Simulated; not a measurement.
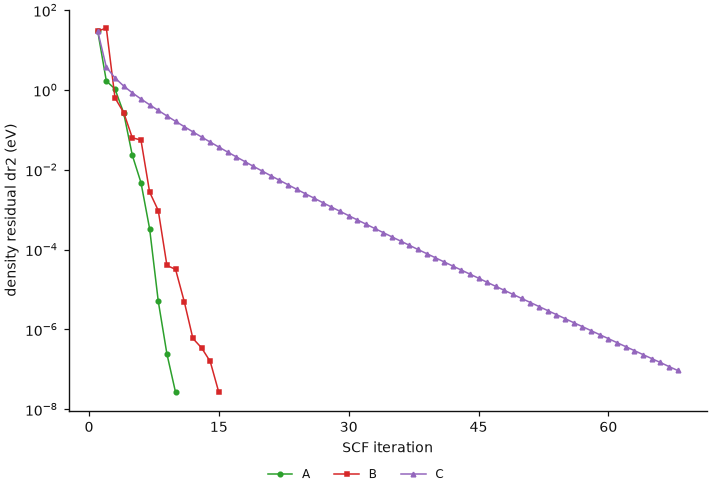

Convergence of one system under several settings.
The run: MnS$_{2}$ (Pa-3, 12 atoms in the cell), by DFT, LDA, PAW, plane waves, scalar-relativistic; cutoff 420 eV, 4×4×4 k-mesh, Fermi–Dirac smearing of 0.05 eV, collinear spins.

**Which curve belongs to which setting?**
1. Broyden, beta 0.7, preconditioner kerker
2. default SCF settings
3. linear mixing, beta 0.2, Kerker

A is 2 (default SCF settings): it converged in 10 iterations.
B is 1 (Broyden, beta 0.7, preconditioner kerker): it converged in 15 iterations.
C is 3 (linear mixing, beta 0.2, Kerker): it converged in 68 iterations.

Timing: 3 timed runs behind this (inputs of 12 atoms) needed 11 to 38 s of wall time each, on 2 threads of Arm Neoverse V2. The hosts were shared with other jobs. The program was a development build.
